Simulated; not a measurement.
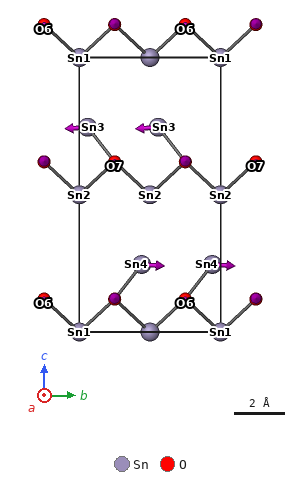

A relaxation of solid SnO (set up in Cmc2_1) (coarse preliminary run). The starting structure is drawn; purple arrows show the displacements (the part carried along by the change of the cell is left out), magnified 3 times.

A ball-and-stick model of the conventional cell (2 times the calculation's cell), seen along the a axis. Lengths and directions refer to the drawn axes.

Theory: DFT PBE+D3(BJ), scalar-relativistic, plane waves, PAW.

Input
```yaml
crystal:
  lattice:
    - [2.5, -2.86, 0.0]
    - [2.5, 2.86, 0.0]
    - [0.0, 0.0, 11.12]
  atoms:
    - { symbol: Sn, position: [0.0, 0.0, 0.0] }
    - { symbol: Sn, position: [0.0, 0.0, 0.5] }
    - { symbol: Sn, position: [0.559, 0.441, 0.254] }
    - { symbol: Sn, position: [0.441, 0.559, 0.754] }
    - { symbol: O, position: [0.93, 0.43, 0.38] }
    - { symbol: O, position: [0.07, 0.57, 0.88] }
    - { symbol: O, position: [0.57, 0.07, 0.38] }
    - { symbol: O, position: [0.43, 0.93, 0.88] }
basis:
  ecutwfc: 420
kpoints:
  mp_grid: { grid: [6, 6, 2] }
hamiltonian:
  xc: pbe
  dispersion: d3bj
scf:
  occupations: { method: gaussian, width: 0.1 }
output:
  forces: true
  stress: true
  eigenvalues: true
relax:
  adjacent_minimum: "off"
  f_tol: 0.05
  max_steps: 80
  cell: { stress_tol: 0.5 }
```

Run as
```bash
dft run input.yaml --threads 2 --pin off --max-ram 5120MiB --backend cpu --events-out ev --progress --plain --runs-dir out
```

Q: What happened in the run?

A: Over 6 accepted moves (8 points after the start) the energy falls by 969 meV per atom. Largest force component: 8.7 eV/Å at the start, 0.0018 eV/Å at the end. The pressure goes from 8.48 to 0.01 GPa. The SCF was repeated twice at an unchanged geometry on a basis and grid sized afresh for the cell, which shifted the energy by 0.8 meV per atom at most. The largest moves relative to the cell, 0.38 Å, are those of O5, O6, O7 and O8. O8 goes along +a. Largest moves by element: O 0.38 Å, Sn 0.32 Å. The volume changes by −12.2 %, with a 5.000 → 5.418 Å (+8.4 %), b 5.720 → 5.419 Å (−5.3 %), c 11.120 → 9.509 Å (−14.5 %). Among the contacts that change: O5–O7 1.800 → 2.709 Å, Sn3–O5 2.765 → 2.240 Å, Sn1–O6 2.527 → 2.241 Å, Sn3–O5 (another image) 1.992 → 2.241 Å. New near contacts form: Sn3–O5 (2.77 → 2.24 Å), Sn3–O7 (2.77 → 2.24 Å), Sn4–O6 (2.77 → 2.24 Å), Sn4–O8 (2.77 → 2.24 Å). Among the angles between lasting bonds that change: Sn1–O6–Sn4 127.7° → 105.6°, Sn1–O6–Sn1 108.3° → 117.5°, O5–Sn2–O5 108.3° → 117.5°. The space group (tolerance 0.01 Å) goes from Cmc2_1 (No. 36) to P4/nmm (No. 129).
